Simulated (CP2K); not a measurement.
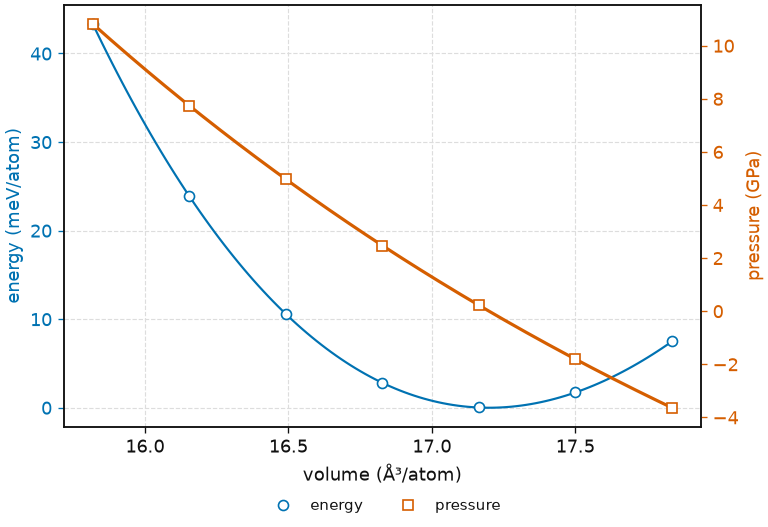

The plot gives the computed energy and pressure against volume for MnAu, space group P4/mmm (No. 123).

Starting cell:
```
Au Mn
1.0
     3.18872    0.00000    0.00000
     0.00000    3.18872    0.00000
     0.00000    0.00000    3.30986
Au Mn
1 1
Direct
  0.00000 0.00000 0.00000
  0.50000 0.50000 0.50000
```

How it was computed, with CP2K 2026.2: DFT in Gaussian orbitals with a plane-wave density, collinear spins; energies at scaled volumes of the given cell, shape and fractions fixed, counted from the fit's minimum, third-order Birch-Murnaghan fit. Level: PBE, collinear spin.

```csv
setting,value
k mesh,8×8×8
occupations,Fermi–Dirac
smearing width,0.05 eV
potentials,GTH PBE with UZH TZVP basis
density cutoff,6803 eV
program settings,"ngrids 4, basis sets Au TZVP-MOLOPT-PBE-GTH-q11, basis sets Mn TZVP-MOLOPT-PBE-GTH-q15, cutoff ry 500 Ry, rel cutoff ry 60 Ry"
```

**Give the fitted equation-of-state parameters.**

A third-order Birch–Murnaghan fit gives V0 = 17.20 Å³/atom, B0 = 108 GPa and B′ = 4.3.

**Read off the course of the pressure.**

It falls from 10.82 GPa at volume 15.82 Å³/atom to −3.64 GPa at 17.84 Å³/atom, and changes sign near 17.20 Å³/atom.

Caveats: spin-orbit coupling left out, heavy elements; the atomic fractions, and in a volume scan the shape, are frozen while scaling, which makes layered, chain and framework solids too stiff.

Time and hardware: the PBE equation of state behind this (2 atoms in its input) needed 31 min of wall time on one thread of Arm Neoverse V1. The host was shared, so the time is rough.
